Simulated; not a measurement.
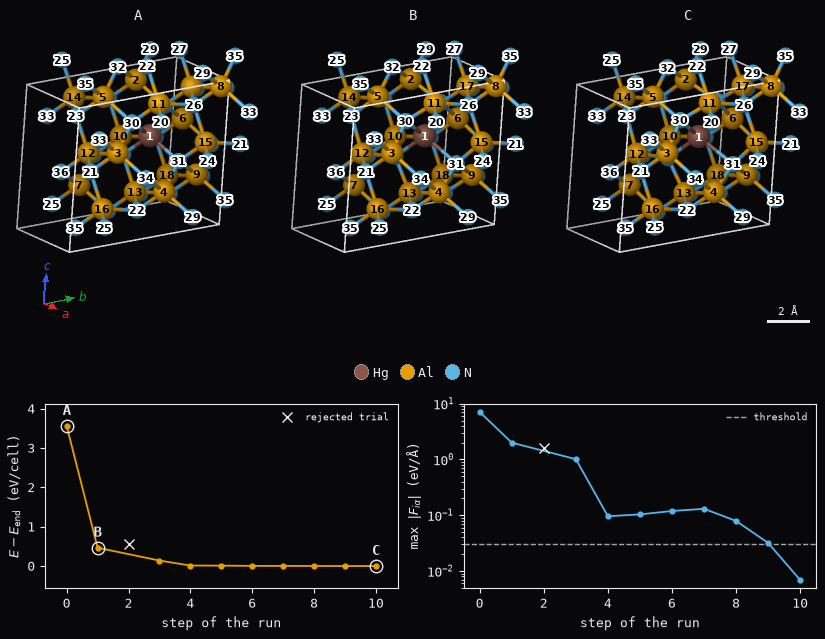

Frames of a relaxation of a defect cell of composition Al17HgN18, marked on the history of the run. The picture is a ball-and-stick view of the cell of the calculation (origin shifted), seen slightly off an axis.

All numbers below come from DFT PBE, scalar-relativistic, plane waves, PAW. Settings: plane-wave cutoff 420 eV; k-point mesh 2 × 2 × 2; occupations gaussian; smearing width 0.02 eV; mesh shifted by (0.5, 0.5, 0.5); collinear spin; atoms relaxed in a fixed cell; force threshold 0.03 eV/Å; at most 40 steps.

Q: What happens along the run?

A: An N atom moves most: 0.36 Å along [−1 −1 −1]. By element the largest moves are N 0.36 Å, Hg 0.09 Å, Al 0.07 Å. The lattice vectors keep their values. Some distances before and after: Hg–N 1.902 → 2.206 Å, Hg–N 1.915 → 2.178 Å, Al–N 1.915 → 1.866 Å, Al–N 1.902 → 1.878 Å. Among the angles between lasting bonds that change: Hg–N–Al 110.7° → 101.2°, N–Al–N 108.2° → 99.2°, Hg–N–Al 108.2° → 99.3°. Over 9 accepted moves (10 points after the start) the energy falls by 3.559 eV per cell of the calculation. Largest force component: 7.1 eV/Å at the start, 0.0069 eV/Å at the end. The line search rejected the trial step at point 2 of the run, counted from 0. The run took 59 s on 8 threads of Arm Neoverse V1 (shared host), peak memory 1.2 GiB. From step 0 to 1: an N atom moves most (0.20 Å), energy −3.094 eV per cell of the calculation. From step 1 to 10: an N atom moves most (0.16 Å), energy −0.465 eV per cell of the calculation.

Limits of the set-up: the k-point mesh is coarse for a cell with partly filled bands; the periodic images lie only 7.4 Å apart, so the values are limited by the cell's size.
